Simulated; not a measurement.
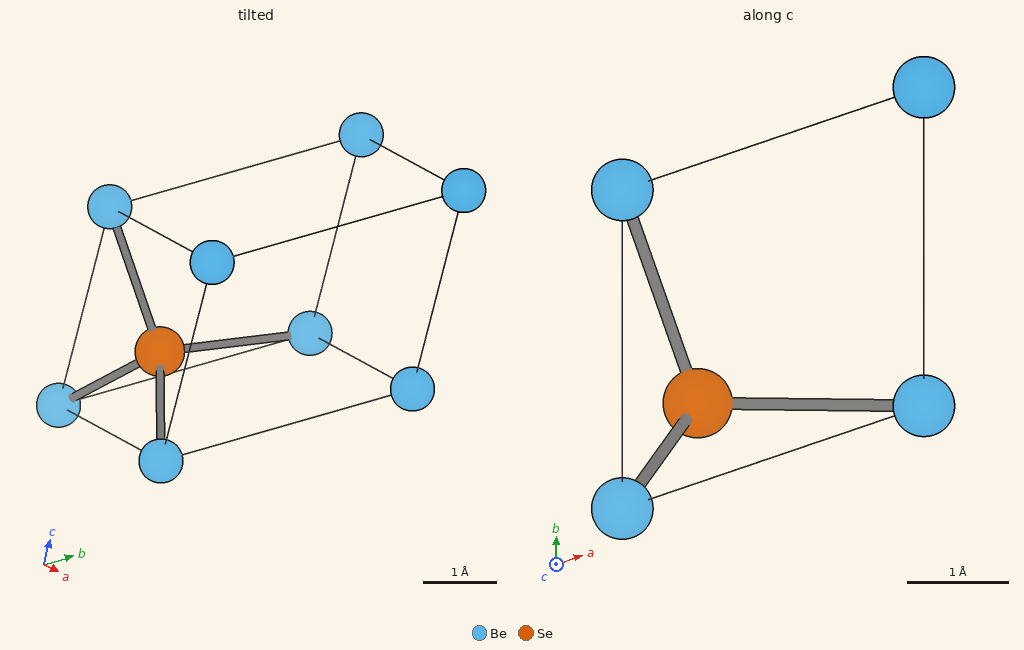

View slightly off an axis and along the c axis, drawn as a ball-and-stick model. The edges of the simulation cell are marked.

The program read this input:
```yaml
crystal:
  lattice:
    - [0.0, 2.5810355899, 2.5810355899]
    - [2.6465938938, 0.0, 2.5810355899]
    - [2.6465938938, 2.5810355899, 0.0]
  atoms:
    - { symbol: Be, position: [0.0, 0.0, 0.0] }
    - { symbol: Se, position: [0.25, 0.25, 0.25] }
kpoints:
  mp_grid: { grid: [6, 6, 6] }
  band_path:
    path:
      - [0.0, 0.0, 0.0]
      - [-0.5, -0.5, 0.0]
      - [-0.375, -0.375, 0.25]
      - [-0.375, 0.0, 0.375]
      - [0.0, 0.0, 0.5]
      - [-0.5, -0.25, 0.25]
      - [0.5, 0.0, 0.5]
    npoints: 1
hamiltonian:
  xc: hse06
scf:
  occupations: { method: fixed }
  n_extra_bands: 4
output:
  forces: true
  stress: true
  eigenvalues: true
```
Run as:
```sh
dft run input.yaml --threads 4 --pin off --max-ram 3686MiB --backend cpu --events-out ev --progress --plain --runs-dir out
```

Setup: DFT, HSE06, plane waves, PAW; an energy cutoff of 420 eV, a 6×6×6 grid in reciprocal space, no spin polarisation.

What is the band gap, if any?

Answer. An insulator at this level, with a gap of 3.44 eV, indirect; the smallest direct gap is 5.13 eV.

Give the pressure and its sign.

Answer. The computed pressure is -2.5 GPa (stretched: it would shrink). The stress isn't hydrostatic: its largest component is 4.0 GPa in size.

The initial geometry was a structure based on an entry of the Crystallography Open Database. The cell was then strained or its atoms displaced on purpose. It went into a calculation with the program.

Run time: the HSE06 single point behind this (2 atoms in its input) took 38 s of wall time on 4 threads of Arm Neoverse N1, with a peak memory of 1.1 GiB. The host was shared with other jobs. The program was a development build.
